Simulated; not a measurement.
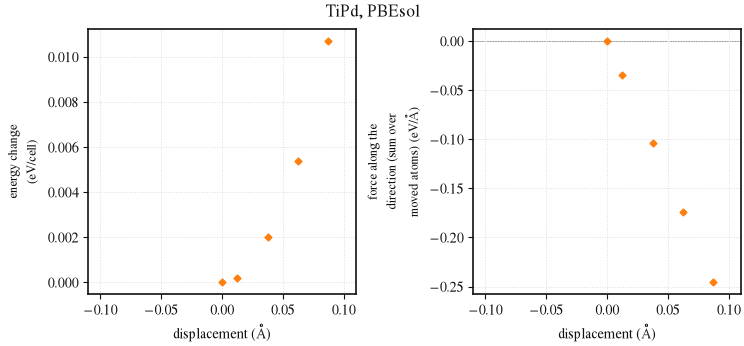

The picture above shows the energy change and force along the direction (sum over moved atoms) against displacement for TiPd, space group Pm-3m (No. 221).

Starting cell:
```xyz
2
Lattice="3.1800 0.0000 0.0000 0.0000 3.1800 0.0000 0.0000 0.0000 3.1800" Properties=species:S:1:pos:R:3 pbc="T T T"
Ti    1.5900    1.5900    1.5900
Pd    0.0000    0.0000    0.0000
```

Method: all atoms of one element of a crystal moved along a line, all else fixed, by plane-wave density functional theory with PAW datasets, free energies less that of the undisturbed cell; scalar-relativistic. Level: PBEsol, no spin polarisation.

wave cutoff 420 eV; k mesh 16×16×16; occupations Gaussian; smearing width 0.15 eV; k shift (0, 0, 0) (mesh steps); start as given; moved element Ti; direction (−0.5774, −0.5774, −0.5774) (Cartesian unit vector).

The points at displacement −0.075, −0.025, 0.05 and 0.1 follow from computed ones by symmetry.

The points at displacement −0.1000 Å, −0.0750 Å, −0.0500 Å, −0.0250 Å, 0.0250 Å, 0.0500 Å, 0.0750 Å and 0.1000 Å are left out of the plot. What values does the calculation give there?

| displacement (Å) | energy change (eV/cell) | force along the direction (sum over moved atoms) (eV/Å) |
| --- | --- | --- |
| −0.1000 | 0.0140 | 0.2820 |
| −0.0750 | 0.0078 | 0.2098 |
| −0.0500 | 0.0035 | 0.1391 |
| −0.0250 | 0.0009 | 0.0693 |
| 0.0250 | 0.0009 | −0.0693 |
| 0.0500 | 0.0035 | −0.1391 |
| 0.0750 | 0.0078 | −0.2098 |
| 0.1000 | 0.0140 | −0.2820 |

Limits of the calculation: reference crystal is not relaxed.

Timing: 9 of the runs behind this (PBEsol single point; inputs of 2 atoms) took 7.8 to 24 s of wall time each (median 24 s), on one thread of Arm Neoverse V1. Launch command: `dft run input.yaml --threads 1 --pin off --max-ram 2560MiB --backend cpu --events-out ev --progress --plain --runs-dir out`. The hosts were shared with other jobs. The program was a development build.
